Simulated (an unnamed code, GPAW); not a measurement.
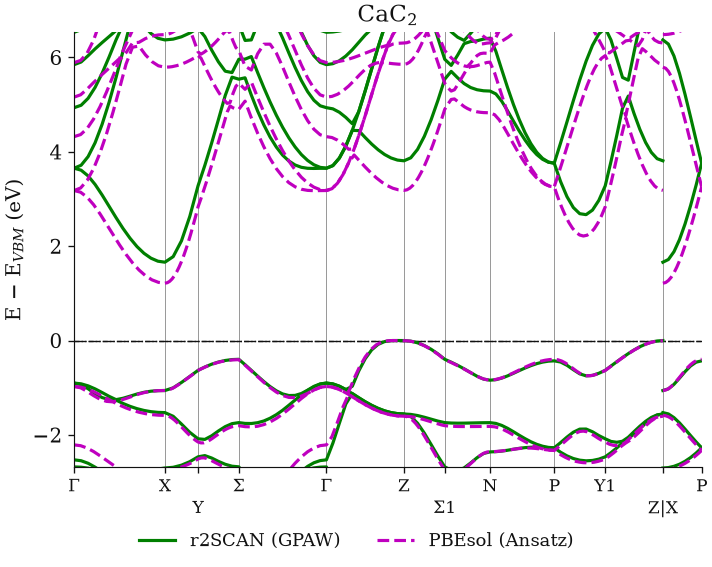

Band structures of CaC$_{2}$, space group I4/mmm (No. 139), 3 atoms in the primitive cell (a = 3.869 Å, c = 6.404 Å (tetragonal axes)), by two methods on the same cell. Each is counted from its own valence-band top.

Question: How do the methods compare?

Answer: r2SCAN (GPAW) gives a gap of 1.66 eV along the path and PBEsol (unnamed code) gives a gap of 1.21 eV along the path.

Settings. r2SCAN (GPAW): GPAW PAW data sets (gpaw-data 1.2.1), no spin polarisation, no spin-orbit coupling, 6×6×6 k mesh, 800 eV cutoff, Fermi-Dirac smearing of 0.05 eV (GPAW). PBEsol (unnamed code): unnamed-code PAW, no spin polarisation, no spin-orbit coupling, 10×10×10 k mesh, 420 eV cutoff, Fermi-Dirac smearing of 0.05 eV (unnamed code).

In reduced coordinates of the cell that was run, X is (0.5, −0.5, 0), Y is (0.5, −0.5, 0.182), Σ is (0.341, −0.341, 0.341), Z is (0.5, 0.5, −0.5), Σ1 is (0.659, 0.341, −0.341), N is (0.5, 0, 0), P is (0.75, −0.25, −0.25) and Y1 is (0.818, 0.182, −0.5). The two runs differ in program as well. The PAW data sets were made with another functional. LDA, GGA and most meta-GGA functionals understate gaps. The cell comes from a database of computed structures, and whether it is the stable form of this composition wasn't checked.

Wall times with 3 atoms in the input: PBEsol band structure in the unnamed code, 9.1 s on one thread of Intel Xeon at 2.3 GHz. Time covers all that its run computed. The hosts were shared, so times are rough. The unnamed code was a development build.
